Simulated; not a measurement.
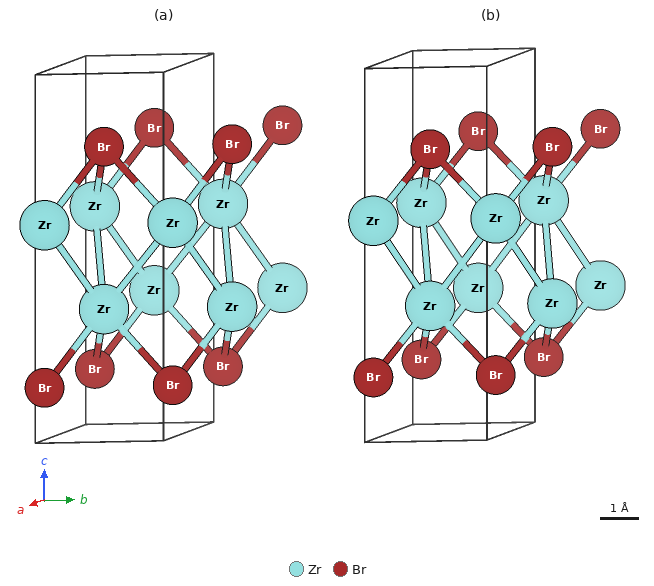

Left: a crystal of ZrBr (set up in P-3m1) in its unrelaxed database cell. Right: the same structure after one change, at the same scale. Style: ball-and-stick. Shown: the cell of the calculation, repeated 2 × 2 × 1 with one cell outlined, slightly off an axis.

Computed with an electronic-structure code, DFT PBEsol, scalar-relativistic, plane waves, PAW. Settings: plane-wave cutoff 420 eV; k-point mesh 15 × 15 × 4; occupations gaussian; smearing width 0.1 eV; no spin polarisation.

**Which change leads from the left to the right?**

The cell is strained by +1.4 % along c and −4.6 % across it (volume −7.6 %) and atoms are displaced by up to 0.22 Å (root mean square over those that move 0.15 Å) relative to the cell. No relaxation follows.

**What does the change do?**

The energy rises by 106 meV per atom. Pressure: −2.9 GPa before, 10.9 GPa after. The principal stresses (compression positive) are 13.3 GPa along c and 9.8 GPa across it. The largest forces, 2.1 eV/Å, act on 2 Br atoms of the calculation's cell. The forces mostly point back along the displacements (cosine −0.74). Both are metals. Some distances before and after: Br–Zr 2.780 → 2.590 Å, Zr–Zr 3.172 → 3.134 Å. The space group stays P-3m1 (No. 164).

Run times: of two timed runs behind this (PBEsol single point; inputs of 4 atoms), the shorter needed 9.3 s of wall time and the longer 13 s, on one thread (processor not recorded). The program was a development build.
